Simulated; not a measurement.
CdS: space group P3m1 (No. 156), a = 4.261 Å, b = 4.261 Å, c = 5.804 Å, α = 90.00°, β = 90.00°, γ = 120.00°. The structure is a calculation's input; it may be strained or unrelaxed. Forms under 0.4 % of the area are left out. Forms are taken in the Laue class: a face and its opposite count as one form.

Q: What shape follows from the Bravais–Friedel–Donnay–Harker rule?

A: The forms computed, by share of the surface:

```tsv
form	faces	d (Å)	share of area (%)
{100}	6	3.690	56.0
{001}	2	5.804	44.0
```

Widths along a, b and c stand as 1.00 : 1.00 : 0.55.

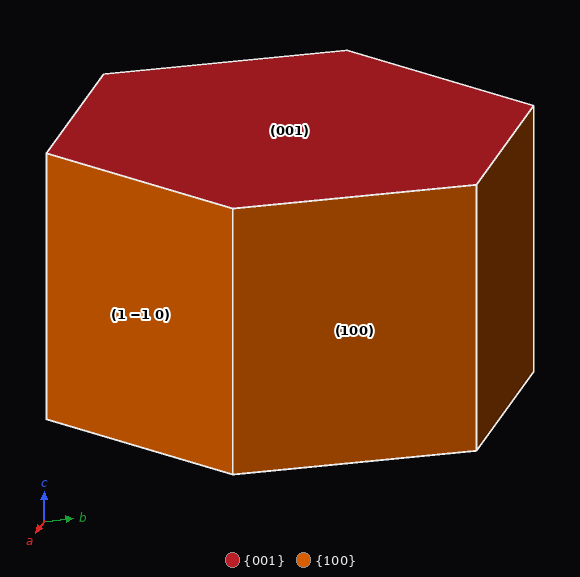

The computed shape, faces indexed. The rule is geometric and ignores bonding and growth conditions.

The r2SCAN single point behind this (2 atoms in its input) took 40 s (wall time) on one thread (processor not recorded). The program was a development build.
